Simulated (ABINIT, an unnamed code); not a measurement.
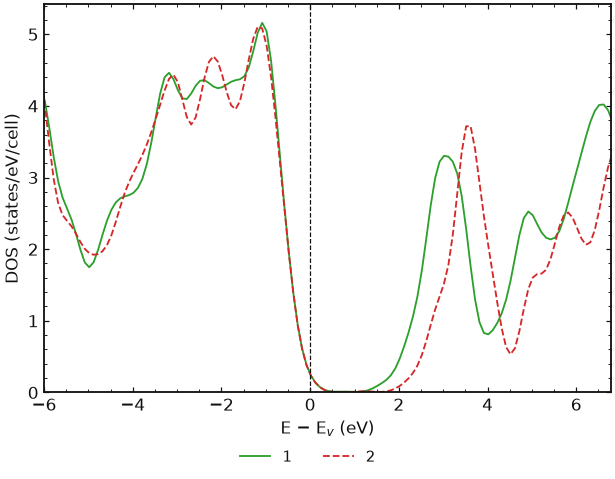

Total densities of states of GaN, space group P6_3mc, 8 atoms in the cell (a = 3.212 Å, c = 10.357 Å (hexagonal axes)), by two methods on the same cell. The DOS curves are built from the levels of the k mesh with Gaussians 0.55 eV wide, which also blur the band edges; ripples of that width can come from the mesh. Each is counted from its own valence-band top.

Which curve is which? The methods: PBEsol (unnamed code), r2SCAN (ABINIT).

Answer. 1 is PBEsol (unnamed code); 2 is r2SCAN (ABINIT). PBEsol (unnamed code) gives a gap of 0.78 eV and r2SCAN (ABINIT) gives a gap of 1.20 eV.

Settings. PBEsol (unnamed code): unnamed-code PAW, no spin polarisation, no spin-orbit coupling, 10×10×3 k mesh, 420 eV cutoff, Fermi-Dirac smearing of 0.05 eV (unnamed code). r2SCAN (ABINIT): JTH PAW PBE v2.0, no spin polarisation, no spin-orbit coupling, 8×8×3 k mesh, 844 eV cutoff, Fermi-Dirac smearing of 0.05 eV (ABINIT 10.8.3 (patched build)).

Gaps are the smallest over all k points computed. The two runs differ in program as well. The cell is at −6 GPa in PBEsol (unnamed code) and −3 GPa in r2SCAN (ABINIT). The PAW data sets were made with another functional. LDA, GGA and most meta-GGA functionals understate gaps. The usual form of GaN is wurtzite.

Wall times with 8 atoms in the input: PBEsol band structure in the unnamed code, 6.4 s on 4 threads of Intel Xeon 6975P-C (Granite Rapids). Time covers all that its run computed. The hosts were shared with other jobs. The unnamed code was a development build.
